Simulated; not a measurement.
# BaTiO$_{3}$: 5 runs along one coordinate

System: BaTiO$_{3}$ (P4mm, 5 atoms in the cell).
Method: DFT PBE, scalar-relativistic, plane waves, PAW, no spin polarisation.

The 5 runs differ only in the geometry, by a strain of the cell at fixed fractional positions. Against run 3, the strain is εxx = η and εyy = η. The structure derives from an entry of the Crystallography Open Database.

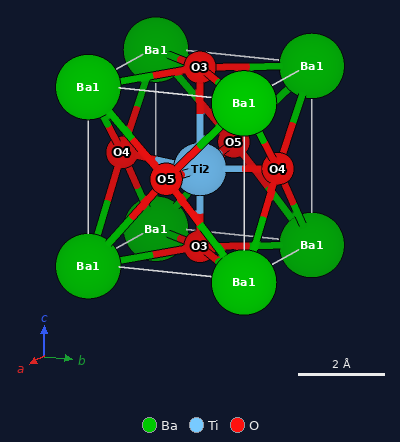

Figure 1. The structure of run 3 (ball-and-stick view of the cell of the calculation, seen slightly off an axis; atoms are numbered from 1 in the order of the input). An atom can appear more than once, as a periodic image.

**Input of run 3**
```yaml
crystal:
  lattice:
    - [3.9853536613, 0.0, 0.0]
    - [0.0, 3.9853536613, 0.0]
    - [0.0, 0.0, 4.3278614634]
  atoms:
    - { symbol: Ba, position: [0.0, 0.0, 0.9863187693] }
    - { symbol: Ti, position: [0.5, 0.5, 0.4690806688] }
    - { symbol: O, position: [0.5, 0.5, 0.0378497747] }
    - { symbol: O, position: [0.5, 0.0, 0.5173753936] }
    - { symbol: O, position: [0.0, 0.5, 0.5173753936] }
basis:
  ecutwfc: 420
kpoints:
  mp_grid: { grid: [8, 8, 6] }
hamiltonian:
  xc: pbe
scf:
  occupations: { method: gaussian, width: 0.05 }
output:
  forces: true
  stress: true
  eigenvalues: true
```

Command:
```bash
dft run input.yaml --threads 2 --pin off --max-ram 5120MiB --backend cpu --events-out ev --progress --plain --runs-dir out
```

Lattice vectors (Å) and fractional positions of run 3:
```
   3.985354    0.000000    0.000000
   0.000000    3.985354    0.000000
   0.000000    0.000000    4.327861
Ba  0.000000  0.000000  0.986319
Ti  0.500000  0.500000  0.469081
O   0.500000  0.500000  0.037850
O   0.500000  0.000000  0.517375
O   0.000000  0.500000  0.517375
```

Run 2 differs from it as follows:
```diff
-    - [3.9853536613, 0.0, 0.0]
-    - [0.0, 3.9853536613, 0.0]
+    - [3.9255733564, 0.0, 0.0]
+    - [0.0, 3.9255733564, 0.0]
```

**Results, with one run withheld**

```csv
run,strain parameter η (%),"free energy per atom, from the lowest run given (meV)",pressure (GPa),gap on the mesh (eV)
1,−3.0000,16.43,6.24,1.87
2,−1.5000,?,?,?
3,0.0000,0.00,−4.04,1.76
4,1.5000,13.35,−7.98,1.70
5,3.0000,38.29,−11.27,1.65
```

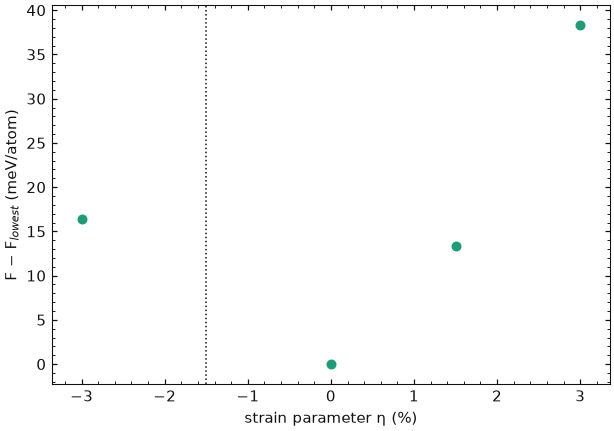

Figure 2. Free energy per atom of the runs given; the dotted line marks run 2.

Estimate the energy of run 2 from the others.

A quadratic polynomial in the coordinate, fitted to the 4 runs given, misses them by at most 0.61 meV per atom. With x = η − 0.3750, it reads F = 2.2628 + 5.9423 x + 2.9978 x² (meV per atom). At run 2 it gives 1.66 meV per atom, and the run itself gives 0.26. The fit has its minimum at η = −0.6161 %. The gap on the mesh goes, without turning, from 1.87 eV in run 1 to 1.65 eV in run 5; run 2 has 1.82 eV. These are gaps of this functional on this mesh, which can miss the band edges; they aren't the measured gap.

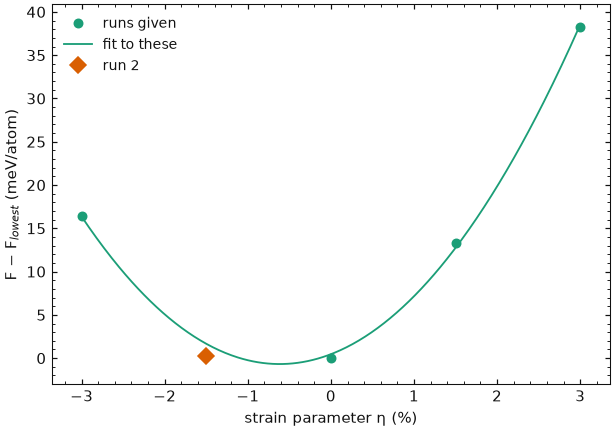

Figure 3. The fit and the withheld run.

**Output, shortened to warnings, some set-up lines, iterations and results (run 2)**
```
Basis set: ecut = 420 eV, 1311 PW (Γ), exchange–correlation on 54×54×60 points (8 copies of the dense FFT grid, shifted against one another)
Symmetry: 8 space group operations
k-points: 60 of 384 (time reversal used)
Initial density: superposition of atomic densities (neutral atoms: chi_scale 0, normalization atom), corrected by the library's trained network
[...]
SCF iter   1: F=—  HF=-10159.573036 eV  |F-HF|=—  |Δ(HF+E_count)|=         —  Δρ=1.84e-3  dr2=1.86e-3  ethr=1.77e-3  ⟨swp⟩=6.1  Hψ=7437  notcnv=0
SCF iter   2: F=—  HF=-10159.573286 eV  |F-HF|=—  |Δ(HF+E_count)|=   2.50e-4  Δρ=8.06e-4  dr2=3.54e-4  ethr=4.65e-6  ⟨swp⟩=2.2  Hψ=2896  notcnv=0
SCF iter   3: F=—  HF=-10159.573457 eV  |F-HF|=—  |Δ(HF+E_count)|=   1.71e-4  Δρ=1.61e-4  dr2=2.16e-5  ethr=8.86e-7  ⟨swp⟩=2.9  Hψ=2436  notcnv=0
SCF iter   4: F=—  HF=-10159.573241 eV  |F-HF|=—  |Δ(HF+E_count)|=   2.16e-4  Δρ=4.10e-5  dr2=1.02e-6  ethr=5.40e-8  ⟨swp⟩=2.0  Hψ=2604  notcnv=0
SCF iter   5: F=—  HF=-10159.573241 eV  |F-HF|=—  |Δ(HF+E_count)|=   2.62e-7  Δρ=1.89e-5  dr2=1.96e-7  ethr=2.56e-9  ⟨swp⟩=2.0  Hψ=2628  notcnv=0
SCF iter   6: F=-10159.573241 eV  HF=-10159.573241 eV  |F-HF|=7.29e-10  |Δ(HF+E_count)|=   1.47e-8  Δρ=4.70e-6  dr2=1.67e-8  ethr=2.50e-10  ⟨swp⟩=6.0  Hψ=6588  notcnv=0
SCF 1 converged in 6 iterations: F = -10159.573241 eV  dr2 = 1.67e-8
SCF converged after 6 iterations
Free energy (F): -10159.573241 eV
Harris-Foulkes:  -10159.573241 eV  (|F-HF|=7.29e-10)
Internal energy: -10159.573241 eV  (E = F + TS)
E sigma→0 (E₀):  -10159.573241 eV
Fermi energy:    10.968610 eV
--- Per-component energies (eV) ---
  E_band       = -161.252865
  E_kinetic    = 968.961781
  E_local      = -2182.626540  (includes V_loc(G=0)·N_el)
  E_nonlocal   = 203.746217
  E_hartree    = 851.649944
  E_xc         = -490.978666
  E_vxc        = -545.436902  (∫ρ·V_xc dr)
  E_paw        = -6744.650072  (= ΣΔE_a)
  E_vpaw       = -309.207964  (= ΣTr[D̂ρ^β])
  E_aug_tail   = 0.007436  (compensation charges beyond the density's cutoff)
  E_ewald      = -2765.683341
  E_smearing   = -0.000000  (= −TS)
  E_closure    = 0.000000  (closes the sum)
  Σ components = -10159.573241   (vs F -10159.573241, Δ=0.00e0)
--- Forces (eV/Å), atoms counted from 1 ---
  atom   1  Ba     0.00000000     0.00000000    -0.05842376
  atom   2  Ti     0.00000000     0.00000000    -0.67531858
  atom   3  O     -0.00000000     0.00000000     0.65103490
  atom   4  O      0.00000000     0.00000000     0.04135980
  atom   5  O      0.00000000     0.00000000     0.04135980
  max |Σ_I F_I| component: 1.22e-5 eV/Å
--- Stress (GPa, compression-positive) ---
        3.079552       0.000000      -0.000000
        0.000000       3.079552       0.000000
       -0.000000       0.000000      -4.199030
  P = ⅓ Tr σ = 0.6534 GPa (6.534 kbar)
```

Time and hardware: 5 timed runs behind this (PBE single point; inputs of 5 atoms) took 4.6 to 4.8 s of wall time each (median 4.6 s), on 2 threads of Arm Neoverse V2. The hosts were shared, and the program was a development build.
